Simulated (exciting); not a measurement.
**CaHg: 7 runs along one coordinate**

System: CaHg (Pm-3m, 2 atoms in the cell).
Method: Kohn-Sham DFT of a periodic cell, PBEsol, all-electron LAPW+lo, shipped species files, no spin polarisation (exciting sodium).

The 7 runs differ only in the geometry, by an even scaling of the cell at fixed fractional positions. The structure derives from a Materials Project entry.

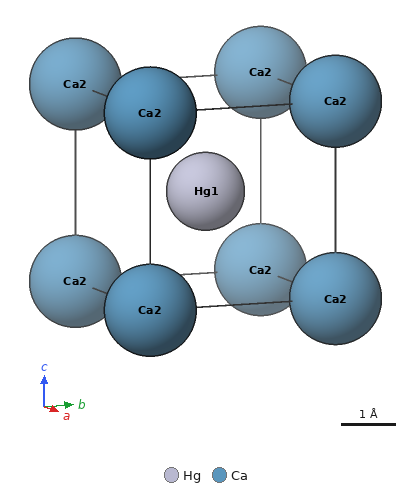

Figure 1. The structure of run 4 (spheres-only view of the cell of the calculation, seen slightly off an axis; atoms are numbered from 1 in the order of the input). An atom can appear more than once, as a periodic image.

### Input of run 4
```
<input>
  <title>CaHg</title>
  <structure speciespath="./" tshift="false">
    <crystal scale="1">
      <basevect>7.095269037744 0.000000000000 0.000000000000</basevect>
      <basevect>0.000000000000 7.095269037744 0.000000000000</basevect>
      <basevect>0.000000000000 0.000000000000 7.095269037744</basevect>
    </crystal>
    <species speciesfile="Hg.xml" rmt="2.3">
      <atom coord="0.500000000000 0.500000000000 0.500000000000"/>
    </species>
    <species speciesfile="Ca.xml" rmt="2.2">
      <atom coord="0.000000000000 0.000000000000 0.000000000000"/>
    </species>
  </structure>
  <groundstate do="fromscratch" ngridk="7 7 7" rgkmax="8.6" gmaxvr="14" lmaxapw="10" lmaxmat="10" lmaxvr="8" xctype="GGA_PBE_SOL" stype="Fermi Dirac" swidth="0.00183747" nempty="10" ValenceRelativity="iora*" epsengy="1e-05" epspot="1e-05" maxscl="60" tforce="true" outputlevel="normal"/>
  <properties>
    <chargedensityplot>
      <plot3d>
        <box grid="19 19 19">
          <origin coord="0 0 0"/>
          <point coord="1 0 0"/>
          <point coord="0 1 0"/>
          <point coord="0 0 1"/>
        </box>
      </plot3d>
    </chargedensityplot>
    <elfplot>
      <plot3d>
        <box grid="19 19 19">
          <origin coord="0 0 0"/>
          <point coord="1 0 0"/>
          <point coord="0 1 0"/>
          <point coord="0 0 1"/>
        </box>
      </plot3d>
    </elfplot>
    <exccplot>
      <plot3d>
        <box grid="19 19 19">
          <origin coord="0 0 0"/>
          <point coord="1 0 0"/>
          <point coord="0 1 0"/>
          <point coord="0 0 1"/>
        </box>
      </plot3d>
    </exccplot>
  </properties>
</input>
```

Command:
```bash
OMP_NUM_THREADS=1 exciting_smp
```

Run 2 has the same physical settings and fractional positions; its lattice vectors (Å) are:
```
   3.703910    0.000000    0.000000
   0.000000    3.703910    0.000000
   0.000000    0.000000    3.703910
```

### Results, with one run withheld

| run | volume per atom (Å³) | free energy per atom, from the lowest run given (meV) |
| --- | --- | --- |
| 1 | 24.878 | 4.35 |
| 2 | 25.407 | ? |
| 3 | 25.936 | 0.00 |
| 4 | 26.465 | 2.41 |
| 5 | 26.995 | 7.51 |
| 6 | 27.524 | 14.38 |
| 7 | 28.053 | 23.39 |

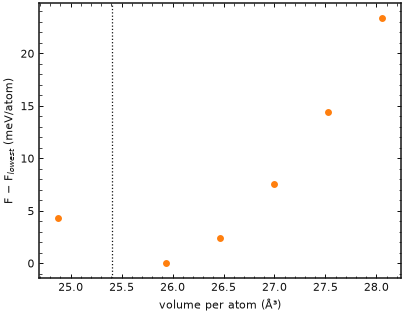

Figure 2. Free energy per atom of the runs given; the dotted line marks run 2.

Fit the runs given and predict run 2.

A cubic polynomial in V^(−2/3) (the Birch–Murnaghan form), fitted to the 6 runs given, misses them by at most 0.11 meV per atom. With x = V^(−2/3) − 0.11220 Å⁻², it reads F = 3.554 − 2970 x + 5.7298e+05 x² + 6.713e+06 x³ (meV per atom). At run 2 it gives 0.48 meV per atom, and the run itself gives 0.72. The fit has its minimum at 25.748 Å³ per atom, where V d²F/dV² gives 45.3 GPa: the bulk modulus at this level, since symmetry fixes the shape and the positions.

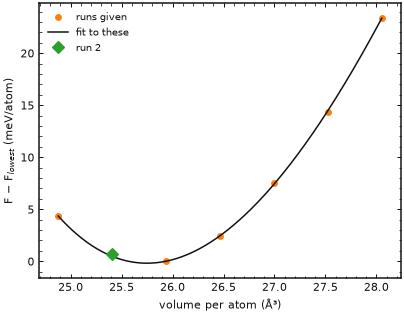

Figure 3. The fit and the withheld run.

### Some lines of the output (run 2)
```
[...]
 Total energy                               :    -20336.05144523
 Fermi energy                               :         0.24618195
 DOS at Fermi energy (states/Ha/cell)       :        20.09889356
 Absolute change in total energy   (target) :  0.122228E-03  ( 0.100000E-04)
 Total energy                               :    -20336.05145647
 DOS at Fermi energy (states/Ha/cell)       :        20.09888154
 Absolute change in total energy   (target) :  0.112348E-04  ( 0.100000E-04)
 Total energy                               :    -20336.05145762
 DOS at Fermi energy (states/Ha/cell)       :        20.09888493
 Absolute change in total energy   (target) :  0.115567E-05  ( 0.100000E-04)
 Total energy                               :    -20336.05145770
 DOS at Fermi energy (states/Ha/cell)       :        20.09888505
 Absolute change in total energy   (target) :  0.792061E-07  ( 0.100000E-04)
 DOS at Fermi energy (states/Ha/cell)       :        20.09888520
```

Notes: Spin–orbit coupling is left out, which matters for Hg.

Wall times with 2 atoms in the input: PBEsol equation of state (6 runs), 61 to 83 s each; PBEsol single point, 97 s. They ran on one thread of Arm Neoverse V1. This isn't a like-for-like benchmark. The hosts were shared with other jobs, which can slow a run.
